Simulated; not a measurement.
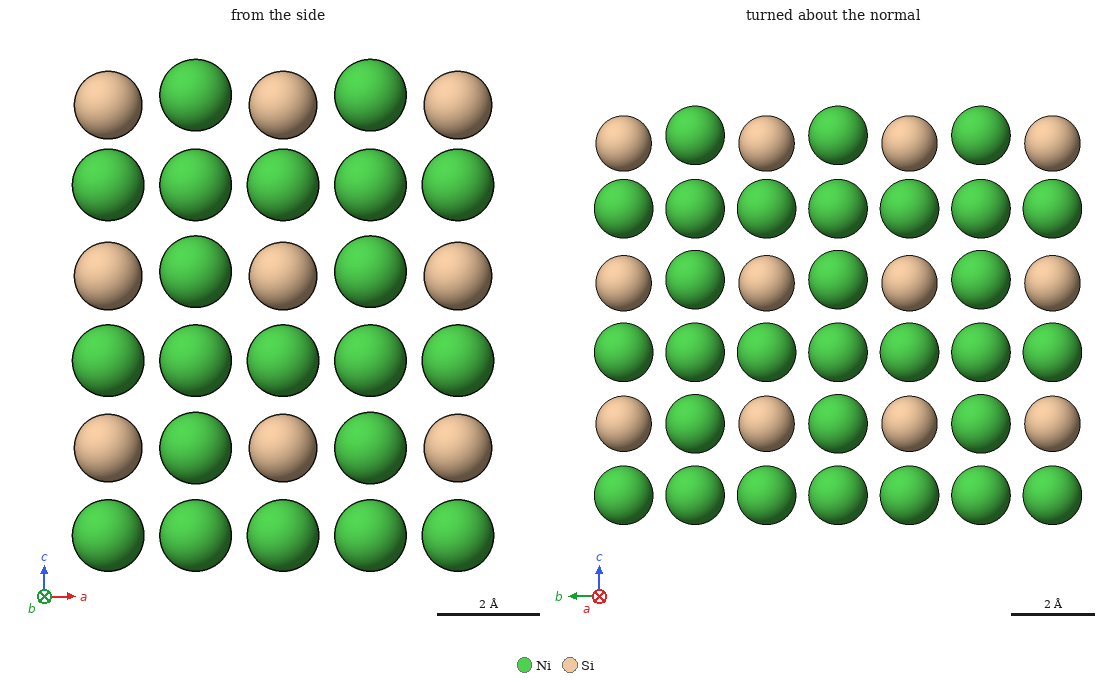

A spheres-only picture of a periodic slab, seen from the side and turned about the normal. The surface normal points up in side views; the vacuum is left out. 2×3 cells are drawn in the plane, with atoms at the edges repeated.

The cell holds 3 Si, 9 Ni. The slab was cut from bulk SiNi3 (Pm-3m).

**Give the termination of both faces.**

The top face ends in Ni and Si, the bottom face in Ni. The faces differ, so the slab can carry a dipole.

**What is the thickness of the slab?**

About 9 Å from the lowest to the highest atom.

**What is the stacking of atomic planes, top to bottom?**

Six planes: SiNi / Ni / SiNi / Ni / SiNi / Ni.

**What facet is shown?**

(1 0 0).

The calculation used DFT PBEsol, scalar-relativistic, plane waves, PAW, with plane waves up to 420 eV, k-grid 8×8×1, Gaussian smearing of 0.1 eV, no spin polarisation (a spin-restricted run, not always the ground state).

**State the work functions.**

4.47 eV at the top and 5.12 eV at the bottom.

The model was built from a structure based on an entry of the Crystallography Open Database, from which, or from its relaxed cell, a slab was cut. The atoms were relaxed in a fixed cell with DFT PBEsol, scalar-relativistic, plane waves, PAW, but for six held in place.

Some atoms or directions were held in place while the rest relaxed, and force components of up to 0.8 eV/Å remain.

A run of the PBEsol relaxation behind this (12 atoms in its input) needed 1.7 min of wall time on 4 threads of Arm Neoverse V1, with a peak memory of 1.1 GiB. Command: `dft run input.yaml --threads 4 --pin off --max-ram 10240MiB --backend cpu --events-out ev --progress --plain --runs-dir out`. The host was shared with other jobs. The program was a development build.
